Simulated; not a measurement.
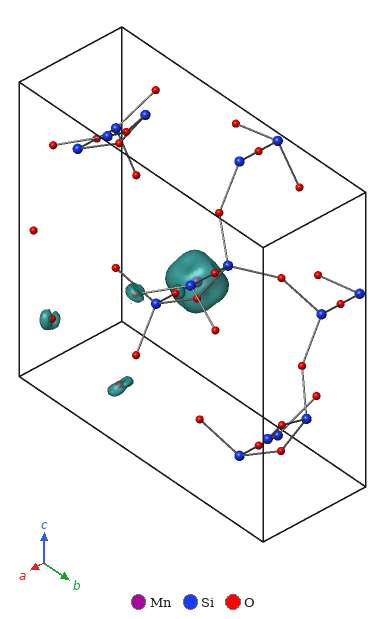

Figure 1: MnSi11O24 (cell with a defect). Isosurfaces of the spin density at +0.15 (teal) and −0.15 e/Å³ (pink), seen slightly off an axis. Sticks mark near contacts.

Spin-polarised.

All numbers below come from an electronic-structure code, DFT PBE, scalar-relativistic, plane waves, PAW.

```xyz
36
Lattice="0.0000 0.0000 -8.6286 7.6490 -4.4161 0.0000 -7.6490 -4.4161 0.0000" Properties=species:S:1:pos:R:3 pbc="T T T"
Mn    0.0000   -2.9441   -0.5391
Si    5.0993   -2.9441   -0.5682
Si   -5.0993   -2.9441   -0.5038
Si    0.0000   -2.9441   -3.9623
Si    5.0993   -2.9441   -3.7776
Si   -5.0993   -2.9441   -3.7106
Si    5.0367   -5.8439   -8.0554
Si   -5.0296   -5.8561   -8.0554
Si   -0.0070   -5.9646   -8.0554
Si    5.0557   -5.8612   -4.8612
Si   -5.0542   -5.8639   -4.8612
Si   -0.0015   -5.9394   -4.8612
O     1.5884   -2.6440   -8.4676
O    -1.0433   -7.0510   -0.0472
O    -3.5981   -2.5920   -8.6146
O    -1.4870   -2.5767   -4.5040
O     3.6023   -2.5901   -4.2983
O     1.0569   -6.9879   -4.2217
O     5.5413   -4.4175   -4.2983
O    -4.6753   -4.4231   -4.2217
O     0.4254   -4.4155   -4.5040
O    -1.0540   -1.7186   -8.4676
O    -3.5706   -6.2103   -0.0472
O     1.4941   -6.2362   -8.6146
O     3.6185   -6.2535   -4.2217
O     1.0616   -1.8400   -4.5040
O    -1.4946   -6.2408   -4.2983
O     0.0000   -2.9441   -2.3345
O     5.0993   -2.9441   -2.1725
O    -5.0993   -2.9441   -2.1063
O     4.8749   -5.7636   -6.4575
O    -4.8792   -5.7561   -6.4575
O     0.0044   -6.1448   -6.4575
O     4.6139   -4.4033   -0.0472
O    -5.5450   -4.4202   -8.6146
O    -0.5344   -4.4696   -8.4676
```

Where is the spin, and how is it ordered?

The largest spin moments sit on Mn: +2.2 μB in one cell of 36 atoms, with smaller moments on other sites: O (up to +0.06 μB): a single local moment. The cell of the calculation (36 atoms) carries 3.0 μB of net spin moment.

Cost: the PBE relaxation behind this (36 atoms in its input) took 2.6 min on 4 threads of Arm Neoverse V1, with a peak memory of 2.1 GiB. Command: `dft run input.yaml --threads 4 --pin off --max-ram 10240MiB --backend cpu --events-out ev --progress --plain --runs-dir out`. The host was shared, so the time is rough. The program was a development build.
